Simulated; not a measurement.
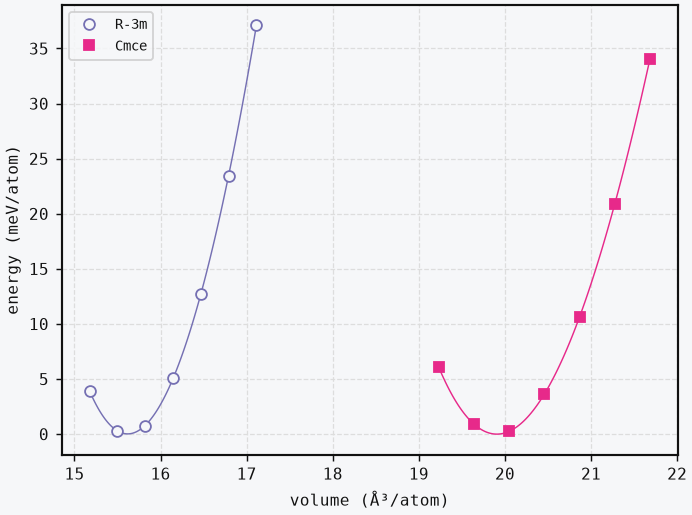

The plot gives the computed energy against volume, with one curve for each structure, for P. Each energy curve has its own zero, so the curves don't rank the structures.

Calculation: all-electron LAPW DFT, no spin polarisation; energies at scaled volumes of the given cell, shape and fractions fixed, counted from the fit's minimum, third-order Birch-Murnaghan fit. Level: LDA.

- occupations: Fermi–Dirac
- smearing width: 0.05 eV
- potentials: all electron LAPW, scalar relativistic

Settings that differ: R-3m: k mesh 9×9×9; Cmce: k mesh 8×8×6.

> Order the curves by fitted equilibrium volume, smallest first.

R-3m 15.618, Cmce 19.906 Å³/atom.

> Order the curves by fitted bulk modulus, smallest first.

Cmce 80.0, R-3m 95.3 GPa.

Limits of the calculation: the atomic fractions, and in a volume scan the shape, are frozen while scaling, which makes layered, chain and framework solids too stiff.

Timing: of two timed runs behind this (LDA equation of state; inputs of 2 to 4 atoms), the shorter took 35 s of wall time and the longer 59 s, on 1 to 2 threads of AMD EPYC 9B45 (Zen 5) or Arm Neoverse V1. The hosts were shared with other jobs. The program was a development build.
